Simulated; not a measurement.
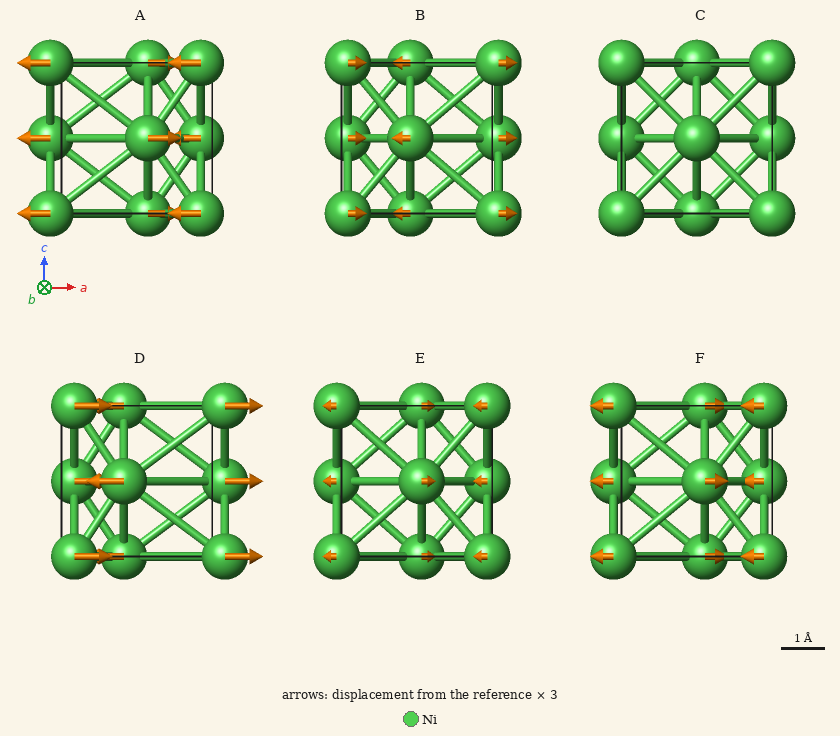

Solid Ni (Fm-3m): a normal mode of wave vector (0, 1/2, 1/2) of the primitive cell, folded into a doubled cell, is frozen in with the cell fixed, the amplitude being the largest displacement of an atom. The picture is a ball-and-stick view of the conventional cell (2 times the calculation's cell), repeated 1 × 3 × 1 with one cell outlined, seen along the b axis. Orange arrows: displacements from the reference. Lengths and directions refer to the drawn axes.

Method: DFT PBE, scalar-relativistic, plane waves, PAW. Set-up: plane-wave cutoff 420 eV; k-point mesh 24 × 24 × 18; occupations gaussian; smearing width 0.15 eV; collinear spin. Energies (free energies at the smearing named) are counted from the relaxed crystal.

Rank the frames from lowest to highest energy.

Answer. Lowest first: C (the amplitude 0.00 Å, 0 meV/cell), E (the amplitude 0.1125 Å, 226 meV/cell), B (the amplitude −0.15 Å, 407 meV/cell), F (the amplitude 0.1875 Å, 647 meV/cell), A (the amplitude 0.2625 Å, 1308 meV/cell), D (the amplitude −0.30 Å, 1739 meV/cell). Over the whole scan: the harmonic wavenumber of the mode is 284 cm⁻¹, a stable vibration. Of the computed points the lowest is at the amplitude 0.00 Å, 0 meV/cell. The well is symmetric. At the highest point the shortest interatomic distance is 2.11 Å, against 2.49 Å in the reference. The distortion takes the space group from Fm-3m to P4/nmm.

Wall-clock times, where recorded: PBE single point (9 runs, 2 atoms), 36 to 46 s each; PBE phonon run, 2.8 min. They ran on 2 threads of Intel Xeon at 2.7 GHz. Launch command: `dft run input.yaml --threads 2 --pin off --max-ram 5120MiB --backend cpu --events-out ev --progress --plain --runs-dir out`. The times give a sense of scale, and aren't a controlled comparison. The hosts were shared, and the program was a development build.
